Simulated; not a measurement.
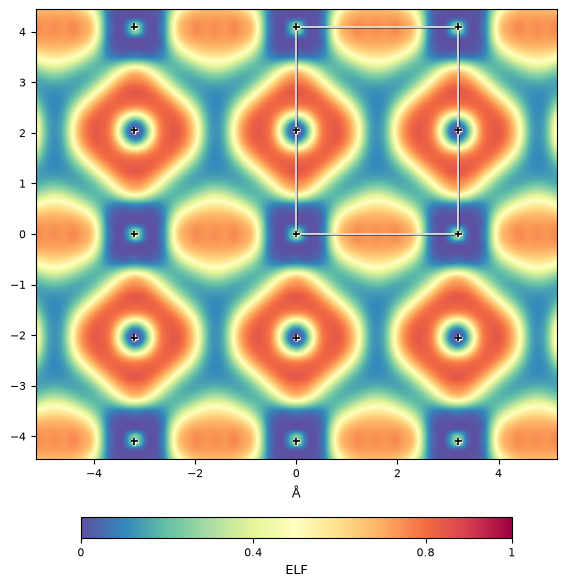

The ELF on a plane through atoms (crosses mark nuclei in the plane).

All numbers below come from an electronic-structure code, DFT PBEsol, scalar-relativistic, plane waves, PAW.

Candidates:
A. WS₂, a = 3.15 Å, b = 3.15 Å, c = 19.11 Å, α = 90.00°, β = 90.00°, γ = 120.00°. Space group R3m; PAW files of the earlier set (soft_1).
B. AlN, a = 3.20 Å, b = 3.20 Å, c = 4.10 Å, α = 90.00°, β = 90.00°, γ = 120.00°. Space group P6₃/mmc; a cell that goes back to a database of computed crystals (as listed there, or changed since), not necessarily the ambient phase; computed pressure about 18 GPa in this cell; PAW files of the earlier set (soft_1).

**Which system is this?**

Candidate B: AlN on the (100) plane of the conventional cell, which holds Al and N. Al–N (2.05 Å): the ELF peaks at about 0.85 in the valence shell of N, 0.8 Å from its nucleus, and is about 0.75 at the midpoint.

Wall time of the runs: PBEsol single point (4 atoms), 0.84 s on one thread of AMD EPYC 9R45 (Zen 5); PBEsol cell relaxation (3 atoms), 2.3 min on one thread of Intel Xeon Platinum 8259CL (Skylake/Cascade Lake). Each time covers all that its run computed. The hosts were shared, and the program was a development build.
